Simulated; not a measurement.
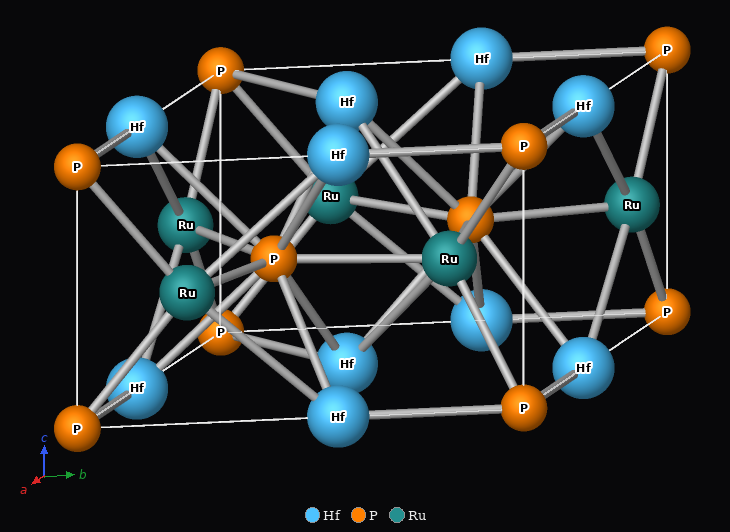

Drawn in the ball-and-stick manner and seen slightly off an axis. One conventional unit cell is framed, with atoms on its boundary repeated. Cell: a = 6.44 Å, b = 6.44 Å, c = 3.79 Å, α = 90.00°, β = 90.00°, γ = 120.00°.

The initial geometry was a structure listed in the Materials Project. Earlier steps of the study may have refined or changed the cell and positions. An electronic-structure calculation with the program was run on it.

Q: In words:

A: Composition: HfPRu. Symmetry: P-62m (No. 189), primitive hexagonal lattice. In the cell are 3 Hf, 3 P, 3 Ru, which makes 3 formula units.

Method used: unnamed code, DFT PBE, scalar-relativistic, plane waves, PAW. It ran with a basis cut at 420 eV, a 6×6×10 grid in reciprocal space, Gaussian smearing of 0.1 eV, no spin polarisation.

Q: Does it come out as a metal, or with a gap?

A: A metal: bands cross the Fermi level.

Q: State the Bader charges by element.

A: Hf +1.61 e; P -1.31 to -0.73 e; Ru -0.49 e.

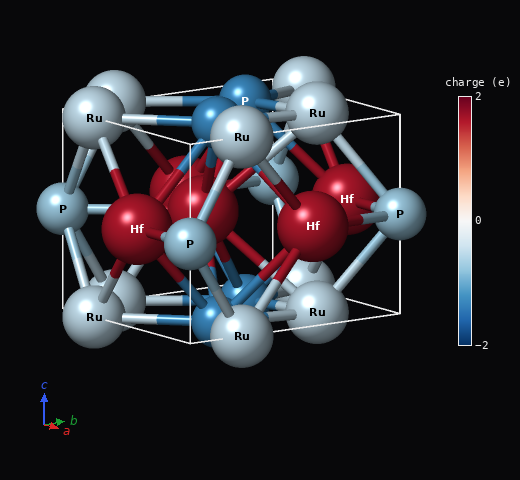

The atoms coloured by those charges. The run's cell of 9 atoms is drawn, so axes and origin can differ from the first picture.

Q: Do the forces and the stress vanish for this geometry?

A: Yes. All forces vanish to within 0.01 eV/Å. The pressure is 0.0 GPa, close to zero.

Run time: the PBE single point behind this (9 atoms in its input) needed 3.5 min (wall time) on 2 threads of Arm Neoverse V1, with a peak memory of 1.2 GiB. Command: `dft run input.yaml --threads 2 --pin off --max-ram 5120MiB --backend cpu --events-out ev --progress --plain --runs-dir out`. The host was shared, so the time is rough. The program was a development build.
